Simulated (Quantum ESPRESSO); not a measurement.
Geometry relaxation of CuO (part 1 of 2)

System: CuO (4 atoms in the cell).
Method: Kohn-Sham DFT of a periodic cell, PBEsol, GBRV 1.5 PBEsol, no spin polarisation (Quantum ESPRESSO 7.5).

The structure derives from an entry of the Crystallography Open Database.

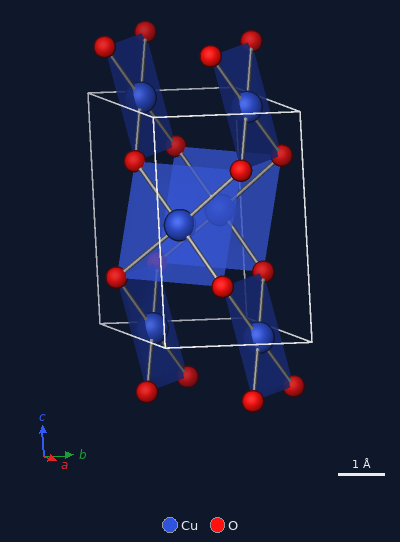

**Figure 1.** The structure as given in the input (polyhedral view of the cell 2 times as large as that of the calculation, set on its symmetry axes, seen slightly off an axis; polyhedra are completed across the faces of the cell).

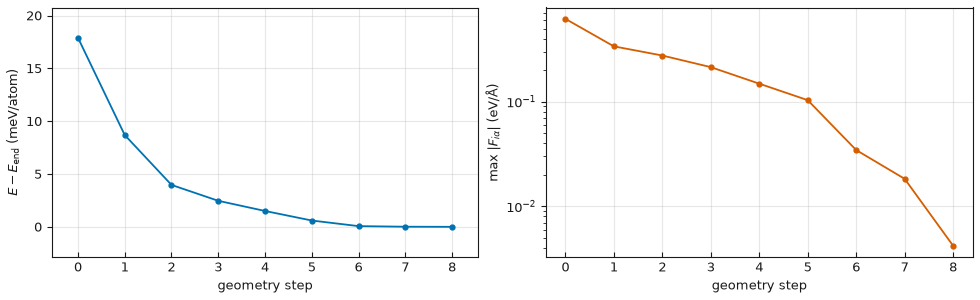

**Figure 2.** Progress of the relaxation, step by step (steps are counted from 0).

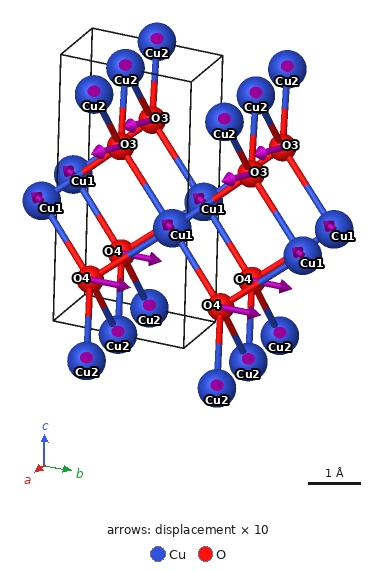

**Figure 3.** The starting structure with the displacements as pink arrows, magnified 10 times (ball-and-stick view of the cell of the calculation, repeated 2 × 2 × 1, seen slightly off an axis). Over 8 geometry steps the energy falls by 17.9 meV per atom. Largest force component: 0.62 eV/Å at the start, 0.0042 eV/Å at the end. The largest moves, 0.081 Å, are those of O3 and O4. Largest moves by element: O 0.081 Å, Cu 0.032 Å. The cell doesn't change. Distances before and after: Cu1–O4 1.907 → 1.986 Å, Cu1–O3 2.019 → 1.986 Å. Among the angles that change: Cu1–O3–Cu2 146.0° → 141.9°, Cu1–O3–Cu2 108.5° → 112.2°, O3–Cu1–O4 176.7° → 179.9°. The space group (tolerance 0.01 Å) goes from Cc (No. 9) to C2/c (No. 15). (Atoms are counted from 1 in the order of the input.)

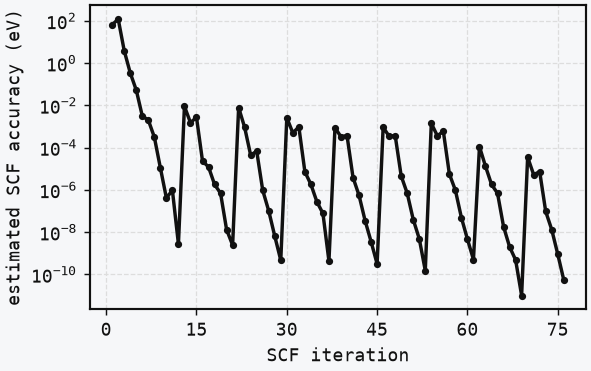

**Figure 4.** Convergence of the self-consistent field: estimated SCF accuracy against the iteration. The field takes 76 iterations in all.

The input and output of the run follow.

### Input
```
&CONTROL
  calculation = 'relax'
  prefix = 'pwscf'
  outdir = './tmp'
  pseudo_dir = './pseudo'
  tprnfor = .true.
  tstress = .true.
  disk_io = 'low'
  nstep = 40
  forc_conv_thr = 0.0004
  etot_conv_thr = 1d-05
/
&SYSTEM
  ibrav = 0
  A = 2.90398402
  nat = 4
  ntyp = 2
  ecutwfc = 56
  ecutrho = 448
  nbnd = 34
  occupations = 'smearing'
  smearing = 'fd'
  degauss = 0.00367493
/
&ELECTRONS
  conv_thr = 8d-10
  electron_maxstep = 120
  mixing_beta = 0.5
/
&IONS
  ion_dynamics = 'bfgs'
/
ATOMIC_SPECIES
Cu    63.5460 cu_pbesol_v1.2.uspp.F.UPF
O     15.9990 o_pbesol_v1.2.uspp.F.UPF
CELL_PARAMETERS alat
   0.8073908065   -0.5900170208    0.0000000000
   0.8073908065    0.5900170208    0.0000000000
  -0.2963357750    0.0000000000    1.7422397499
ATOMIC_POSITIONS alat
Cu     0.2555275157   -0.2912324015    0.8711198749
Cu     0.4036954033    0.2912324015    0.0000000000
O      0.5654725443    0.0978248221    1.3131260995
O      0.7136404318   -0.0978248221    0.4420062245
K_POINTS automatic
4 4 2 0 0 0
```

Launched with:
```bash
OMP_NUM_THREADS=1 mpirun -n 2 pw.x -nk 2 -in pw.in > pw.out
```

### The program's output
```
This program is part of the open-source Quantum ESPRESSO suite
     for quantum simulation of materials; please cite
         "P. Giannozzi et al., J. Phys.:Condens. Matter 21 395502 (2009);
         "P. Giannozzi et al., J. Phys.:Condens. Matter 29 465901 (2017);
         "P. Giannozzi et al., J. Chem. Phys. 152 154105 (2020);
          URL
     in publications or presentations arising from this work. More details at

     Message from routine setup:
     using ibrav=0 with symmetry is DISCOURAGED, use correct ibrav instead

     K-points division:     npool     =       2
     Subspace diagonalization in iterative solution of the eigenvalue problem:
     a serial algorithm will be used

     G-vector sticks info
     --------------------
     sticks:   dense  smooth     PW     G-vecs:    dense   smooth      PW
     Sum        1021     515    159                43921    15487    2687

     Using Slab Decomposition

     bravais-lattice index     =            0
     lattice parameter (alat)  =       5.4877  a.u.
     unit-cell volume          =     274.3251 (a.u.)^3
     number of atoms/cell      =            4
     number of atomic types    =            2
     number of electrons       =        50.00
     number of Kohn-Sham states=           34
     kinetic-energy cutoff     =      56.0000  Ry
     charge density cutoff     =     448.0000  Ry
     scf convergence threshold =      8.0E-10
     mixing beta               =       0.5000
     number of iterations used =            8  plain     mixing
     energy convergence thresh.=      1.0E-05
     force convergence thresh. =      4.0E-04
     Exchange-correlation= SLA  PW   PSX  PSC
                           (   1   4  10   8   0   0   0)
     nstep                     =           40

     celldm(1)=   5.487734  celldm(2)=   0.000000  celldm(3)=   0.000000
     celldm(4)=   0.000000  celldm(5)=   0.000000  celldm(6)=   0.000000

     crystal axes: (cart. coord. in units of alat)
               a(1) = (   0.807391  -0.590017   0.000000 )
               a(2) = (   0.807391   0.590017   0.000000 )
               a(3) = (  -0.296336   0.000000   1.742240 )

     reciprocal axes: (cart. coord. in units 2 pi/alat)
               b(1) = (  0.619279 -0.847433  0.105332 )
               b(2) = (  0.619279  0.847433  0.105332 )
               b(3) = ( -0.000000  0.000000  0.573974 )

     PseudoPot. # 1 for Cu read from file:
     cu_pbesol_v1.2.uspp.F.UPF
     Pseudo is Ultrasoft + core correction, Zval = 19.0
     Generated by new atomic code, or converted to UPF format
     Using radial grid of  867 points,  6 beta functions with:
                l(1) =   0
                l(2) =   0
                l(3) =   1
                l(4) =   1
                l(5) =   2
                l(6) =   2
     Q(r) pseudized with  8 coefficients,  rinner =    1.150   1.150   1.150
                                                       1.150   1.150

     PseudoPot. # 2 for O  read from file:
     o_pbesol_v1.2.uspp.F.UPF
     Pseudo is Ultrasoft + core correction, Zval =  6.0
     Generated by new atomic code, or converted to UPF format
     Using radial grid of  737 points,  5 beta functions with:
                l(1) =   0
                l(2) =   0
                l(3) =   1
                l(4) =   1
                l(5) =   2
     Q(r) pseudized with  8 coefficients,  rinner =    0.900   0.900   0.900
                                                       0.900   0.900

     atomic species   valence    mass     pseudopotential
     Cu               19.00    63.54600     Cu( 1.00)
     O                 6.00    15.99900     O ( 1.00)

      2 Sym. Ops. (no inversion) found ( 1 have fractional translation)

   Cartesian axes

     site n.     atom                  positions (alat units)
         1        Cu     tau(   1) = (   0.2555275  -0.2912324   0.8711199  )
         2        Cu     tau(   2) = (   0.4036954   0.2912324   0.0000000  )
         3        O      tau(   3) = (   0.5654725   0.0978248   1.3131261  )
         4        O      tau(   4) = (   0.7136404  -0.0978248   0.4420062  )

     number of k points=    14  Fermi-Dirac smearing, width (Ry)=  0.0037
                       cart. coord. in units 2pi/alat
        k(    1) = (   0.0000000   0.0000000   0.0000000), wk =   0.0625000
        k(    2) = (   0.0000000   0.0000000  -0.2869869), wk =   0.0625000
        k(    3) = (   0.1548197   0.2118583   0.0263331), wk =   0.2500000
        k(    4) = (   0.1548197   0.2118583  -0.2606538), wk =   0.2500000
        k(    5) = (  -0.3096394  -0.4237166  -0.0526662), wk =   0.1250000
        k(    6) = (  -0.3096394  -0.4237166  -0.3396532), wk =   0.1250000
        k(    7) = (   0.3096394   0.0000000   0.0526662), wk =   0.1250000
        k(    8) = (   0.3096394   0.0000000  -0.2343207), wk =   0.1250000
        k(    9) = (  -0.1548197  -0.6355749  -0.0263331), wk =   0.2500000
        k(   10) = (  -0.1548197  -0.6355749  -0.3133200), wk =   0.2500000
        k(   11) = (   0.0000000  -0.4237166   0.0000000), wk =   0.1250000
        k(   12) = (   0.0000000  -0.4237166  -0.2869869), wk =   0.1250000
        k(   13) = (  -0.6192788   0.0000000  -0.1053325), wk =   0.0625000
        k(   14) = (  -0.6192788   0.0000000  -0.3923194), wk =   0.0625000

     Dense  grid:    43921 G-vectors     FFT dimensions: (  40,  40,  72)

     Smooth grid:    15487 G-vectors     FFT dimensions: (  27,  27,  48)

     Check: negative core charge=   -0.000002

     Initial potential from superposition of free atoms

     starting charge      48.0000, renormalised to      50.0000
     Starting wfcs are   34 randomized atomic wfcs

     Self-consistent Calculation

     iteration #  1     ecut=    56.00 Ry     beta= 0.50
     Davidson diagonalization with overlap
     ethr =  1.00E-02,  avg # of iterations =  4.5

     total energy              =    -868.82753301 Ry
     estimated scf accuracy    <       4.75455407 Ry

     iteration #  2     ecut=    56.00 Ry     beta= 0.50
     Davidson diagonalization with overlap
     ethr =  9.51E-03,  avg # of iterations =  3.0

     total energy              =    -870.42995951 Ry
     estimated scf accuracy    <       8.78252273 Ry

     iteration #  3     ecut=    56.00 Ry     beta= 0.50
     Davidson diagonalization with overlap
     ethr =  9.51E-03,  avg # of iterations =  2.0

     total energy              =    -871.32340192 Ry
     estimated scf accuracy    <       0.28035432 Ry

     iteration #  4     ecut=    56.00 Ry     beta= 0.50
     Davidson diagonalization with overlap
     ethr =  5.61E-04,  avg # of iterations =  2.0

     total energy              =    -871.35161247 Ry
     estimated scf accuracy    <       0.02498599 Ry

     iteration #  5     ecut=    56.00 Ry     beta= 0.50
     Davidson diagonalization with overlap
     ethr =  5.00E-05,  avg # of iterations =  3.4

     total energy              =    -871.35706939 Ry
     estimated scf accuracy    <       0.00378765 Ry

     iteration #  6     ecut=    56.00 Ry     beta= 0.50
     Davidson diagonalization with overlap
     ethr =  7.58E-06,  avg # of iterations =  3.2

     total energy              =    -871.35751391 Ry
     estimated scf accuracy    <       0.00022585 Ry

     iteration #  7     ecut=    56.00 Ry     beta= 0.50
     Davidson diagonalization with overlap
     ethr =  4.52E-07,  avg # of iterations =  2.5

     total energy              =    -871.35748107 Ry
     estimated scf accuracy    <       0.00014663 Ry

     iteration #  8     ecut=    56.00 Ry     beta= 0.50
     Davidson diagonalization with overlap
     ethr =  2.93E-07,  avg # of iterations =  2.0

     total energy              =    -871.35751655 Ry
     estimated scf accuracy    <       0.00002291 Ry

     iteration #  9     ecut=    56.00 Ry     beta= 0.50
     Davidson diagonalization with overlap
     ethr =  4.58E-08,  avg # of iterations =  1.1

     total energy              =    -871.35751864 Ry
     estimated scf accuracy    <       0.00000078 Ry

     iteration # 10     ecut=    56.00 Ry     beta= 0.50
     Davidson diagonalization with overlap
     ethr =  1.56E-09,  avg # of iterations =  2.0

     total energy              =    -871.35751879 Ry
     estimated scf accuracy    <       0.00000003 Ry

[... 56 further cycles ...]
     iteration #  6     ecut=    56.00 Ry     beta= 0.50
     Davidson diagonalization with overlap
     ethr =  2.62E-12,  avg # of iterations =  2.0

     total energy              =    -871.36277745 Ry
     estimated scf accuracy    <          1.5E-10 Ry

     iteration #  7     ecut=    56.00 Ry     beta= 0.50
     Davidson diagonalization with overlap
     ethr =  2.99E-13,  avg # of iterations =  2.0

     total energy              =    -871.36277745 Ry
     estimated scf accuracy    <          3.5E-11 Ry

     iteration #  8     ecut=    56.00 Ry     beta= 0.50
     Davidson diagonalization with overlap
     ethr =  1.00E-13,  avg # of iterations =  2.0

     End of self-consistent calculation

          k = 0.0000 0.0000 0.0000 (  1951 PWs)   bands (ev):

  -100.6015-100.6008 -58.3090 -58.3059 -58.2401 -58.2336 -57.8946 -57.8937
    -8.3149  -6.9073   3.2698   5.9752   6.3984   8.2315   8.3753   8.3779
     8.5074   8.6449   8.9816   9.0668   9.2408   9.3847   9.4730   9.9740
    11.8982  12.6760  13.3812  17.6018  19.6633  25.2004  26.9295  27.4544
    28.1085  28.4394

          k = 0.0000 0.0000-0.2870 (  1942 PWs)   bands (ev):

  -100.6012-100.6012 -58.3074 -58.3074 -58.2370 -58.2370 -57.8942 -57.8942
    -7.6837  -7.6837   5.4295   5.4295   6.3388   6.3388   7.5919   7.5919
     8.7460   8.7460   9.2509   9.2509   9.4165   9.4165  10.1099  10.1099
    11.9363  11.9363  15.5156  15.5156  23.3223  23.3223  26.0247  26.0247
    28.3560  28.3560

          k = 0.1548 0.2119 0.0263 (  1947 PWs)   bands (ev):

  -100.6011-100.6006 -58.3125 -58.3071 -58.2402 -58.2353 -57.8993 -57.8940
    -7.9396  -6.7921   3.8664   5.6863   5.8454   6.3658   7.5846   8.0426
     8.7272   8.9227   9.2025   9.3751   9.4183   9.7740   9.8039  10.0124
    11.6461  12.3333  15.1781  18.1352  19.7438  21.5266  24.9156  25.9660
    27.5770  28.7843

          k = 0.1548 0.2119-0.2607 (  1947 PWs)   bands (ev):

  -100.6009-100.6007 -58.3127 -58.3070 -58.2383 -58.2372 -57.8993 -57.8940
    -7.4962  -7.3299   4.8768   5.5959   6.1251   6.2456   6.5460   7.8536
     8.7205   8.9382   9.2207   9.2734   9.5650   9.7645  10.0171  10.1423
    10.8105  12.1931  16.3870  17.0034  21.9918  22.0102  23.6257  25.1440
    27.3253  28.8113

          k =-0.3096-0.4237-0.0527 (  1940 PWs)   bands (ev):

  -100.6005-100.6004 -58.3176 -58.3072 -58.2393 -58.2375 -57.9044 -57.8939
    -7.5173  -6.6709   4.2047   4.4851   5.7811   6.3746   7.1244   7.2573
     9.0135   9.0932   9.3028   9.3328   9.5749  10.0296  10.1147  10.2321
    11.7987  11.9949  16.0572  17.7586  18.5034  22.7304  22.7470  24.4820
    26.7213  28.2282

          k =-0.3096-0.4237-0.3397 (  1930 PWs)   bands (ev):

  -100.6006-100.6003 -58.3180 -58.3069 -58.2393 -58.2374 -57.9044 -57.8939
    -7.2634  -6.9744   4.3321   5.2555   5.3704   6.0081   7.0167   8.4147
     8.4647   8.9303   9.2450   9.2767   9.4109   9.4909   9.9275  10.0262
    11.6310  12.4276  16.5729  18.2043  19.3558  20.1896  24.5371  26.0334
    26.1128  28.0638

          k = 0.3096 0.0000 0.0527 (  1946 PWs)   bands (ev):

  -100.6007-100.6002 -58.3123 -58.3116 -58.2417 -58.2353 -57.8994 -57.8975
    -7.7074  -6.7608   4.2999   5.6904   6.0640   6.3413   6.5003   8.0108
     8.9023   8.9351   9.1810   9.3113   9.3276   9.7907   9.8358  10.2985
    11.2844  12.1215  15.5345  18.2919  20.4462  21.1816  24.6789  26.3463
    27.0513  27.0862

          k = 0.3096 0.0000-0.2343 (  1942 PWs)   bands (ev):

  -100.6006-100.6004 -58.3136 -58.3103 -58.2386 -58.2385 -57.8990 -57.8980
    -7.3698  -7.1598   4.9730   5.1844   6.2158   6.5199   6.9473   7.3764
     8.8716   8.9173   9.1156   9.2308   9.6601   9.6902   9.8349   9.9910
    10.9298  11.7306  16.6053  17.0229  21.8796  23.4345  23.7956  24.8556
    26.9507  27.3963

          k =-0.1548-0.6356-0.0263 (  1935 PWs)   bands (ev):

  -100.6002-100.6000 -58.3176 -58.3115 -58.2412 -58.2371 -57.9038 -57.8982
    -7.2744  -6.6388   4.4479   4.9532   5.9709   6.0308   6.4161   7.3094
     9.0865   9.1736   9.2227   9.3165   9.6192   9.7004   9.9072  10.4392
    10.8306  12.4602  16.6104  17.6259  19.8290  21.1392  23.1643  24.1788
    25.3976  27.9432

          k =-0.1548-0.6356-0.3133 (  1927 PWs)   bands (ev):

  -100.6002-100.6000 -58.3175 -58.3116 -58.2395 -58.2387 -57.9036 -57.8983
    -7.0630  -6.8801   4.7996   5.3332   5.5797   5.8209   6.4957   7.2361
     9.0204   9.0583   9.2747   9.3964   9.4615   9.7073   9.9539  10.2204
    11.3256  11.7393  16.7675  17.6948  20.5844  20.7582  24.2764  24.8408
    25.5153  27.0034

          k = 0.0000-0.4237 0.0000 (  1940 PWs)   bands (ev):

  -100.6005-100.6003 -58.3139 -58.3106 -58.2388 -58.2382 -57.8997 -57.8987
    -7.5385  -6.6723   4.5118   5.3749   5.7497   5.8017   6.1582   7.8029
     9.0017   9.2708   9.2950   9.3577   9.5917   9.6483   9.9411  10.0469
    10.9460  12.5112  16.8730  17.5577  20.9925  21.2593  22.1389  24.4038
    24.9825  28.2776

          k = 0.0000-0.4237-0.2870 (  1950 PWs)   bands (ev):

  -100.6004-100.6004 -58.3123 -58.3123 -58.2385 -58.2385 -57.8992 -57.8992
    -7.1333  -7.1333   5.1686   5.1686   5.8541   5.8541   6.6383   6.6383
     9.0980   9.0980   9.3038   9.3038   9.8005   9.8005  10.0972  10.0972
    11.2400  11.2400  17.3677  17.3677  21.3037  21.3037  24.1536  24.1536
    26.0522  26.0522

          k =-0.6193 0.0000-0.1053 (  1924 PWs)   bands (ev):

  -100.6000-100.5996 -58.3190 -58.3148 -58.2427 -58.2368 -57.9042 -57.9013
    -7.0044  -6.6076   4.0627   5.4236   5.5309   6.2237   6.7487   7.7998
     8.4456   8.9273   9.3414   9.3646   9.4820   9.4953  10.0448  10.4426
    10.9619  12.7977  14.6350  18.7616  19.9077  21.5435  23.2081  23.8675
    25.4820  26.0898
```

Cost: the PBEsol relaxation behind this (4 atoms in its input) took 88 s of wall time on 2 MPI ranks of Arm Neoverse V2. The host was shared with other jobs, which can slow a run.
